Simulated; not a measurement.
# Al$_{2}$O$_{3}$: what the fields show

The calculation's input:

```
crystal:
  lattice:
    - [2.3988000139, 1.3849478338, 4.4627087]
    - [-2.3988000139, 1.3849478338, 4.4627087]
    - [0.0, -2.7698956675, 4.4627087]
  atoms:
    - { symbol: Al, position: [0.0, 0.0, 0.0] }
    - { symbol: Al, position: [0.5, 0.5, 0.5] }
    - { symbol: Al, position: [0.69319815, 0.69319815, 0.69319815] }
    - { symbol: Al, position: [0.30680185, 0.30680185, 0.30680185] }
    - { symbol: O, position: [0.39603771, 0.10797252, 0.72036147] }
    - { symbol: O, position: [0.89202748, 0.27963853, 0.60396229] }
    - { symbol: O, position: [0.27963853, 0.60396229, 0.89202748] }
    - { symbol: O, position: [0.72036147, 0.39603771, 0.10797252] }
    - { symbol: O, position: [0.10797252, 0.72036147, 0.39603771] }
    - { symbol: O, position: [0.60396229, 0.89202748, 0.27963853] }
basis:
  ecutwfc: 420
kpoints:
  mp_grid: { grid: [6, 6, 6] }
hamiltonian:
  xc: lda
scf:
  occupations: { method: gaussian, width: 0.02 }
output:
  forces: true
  stress: true
  eigenvalues: true
  write_density: true
  write_potential: true
  elf: true
  volumetric_format: npy
relax:
  adjacent_minimum: "off"
  f_tol: 0.005
  max_steps: 80
  cell: { stress_tol: 0.05 }
```

Command:

```sh
dft run input.yaml --threads 2 --pin off --max-ram 5120MiB --backend cpu --events-out ev --progress --plain --runs-dir out
```

Below, planes, directions and counts refer to the conventional cell (a = 4.77 Å, b = 4.77 Å, c = 13.29 Å, α = 90.00°, β = 90.00°, γ = 120.00°).

The fields are those of the run's last geometry, not of the input's.

Space group R-3; a cell that goes back to a database of computed crystals (as listed there, or changed since), not necessarily the ambient phase.

The calculation used DFT LDA, scalar-relativistic, plane waves, PAW.

In a PAW calculation such maps are meaningful between the atoms, not at the nuclei.

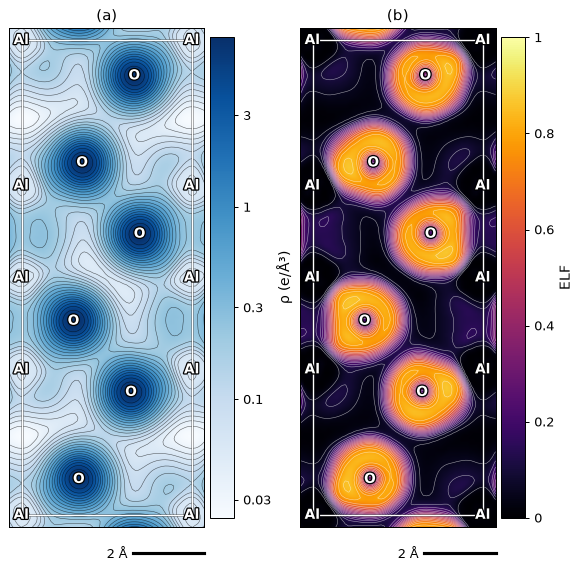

Figure 1. (a) valence pseudo-density; (b) ELF on the (100) plane of the conventional cell.

> Interpret the plot.

Atoms in the plane: Al and O.
Al–O (1.82 Å): ρ is about 0.71 e/Å³ halfway; the ELF peaks at about 0.85 in the valence shell of O, 0.7 Å from its nucleus, and is about 0.80 at the midpoint.
Al–O (1.90 Å): the density is about 0.6 e/Å³ at the midpoint; the ELF peaks at about 0.85 in the valence shell of O, 0.7 Å from its nucleus, and is about 0.80 at the midpoint.
Al–O (1.99 Å): ρ is about 0.51 e/Å³ halfway; the ELF peaks at about 0.85 in the valence shell of O, 0.7 Å from its nucleus, and is about 0.75 at the midpoint.
Between the atoms the lowest density in this plane is 0.02 e/Å³.

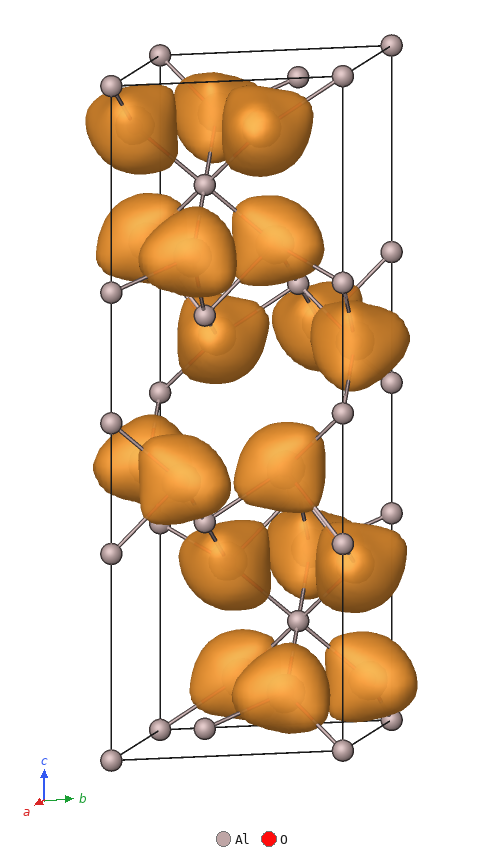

Figure 2. Isosurface of the electron localisation function at 0.7 (orange), seen slightly off an axis. Only the valence region is drawn (cores and ρ < 0.01 e/Å³ removed). Sticks mark near contacts.

> Describe the localisation domains.

At this value the surface marks out 18 regions on O in which the atom's valence shell and bonds are merged, counted in one cell of 30 atoms. Any copies at cell faces, edges or corners count once.

> Metal or insulator at this level of theory?

It is gapped, with a Kohn–Sham gap of 6.2 eV at the computed k-points (the band edges may lie off the mesh, which would make the gap smaller).

A run of the LDA cell relaxation behind this (10 atoms in its input) took 58 s (wall time) on 2 threads of Intel Xeon Platinum 8259CL (Skylake/Cascade Lake), with a peak memory of 0.47 GiB. The host was shared, so the time is rough. The program was a development build.
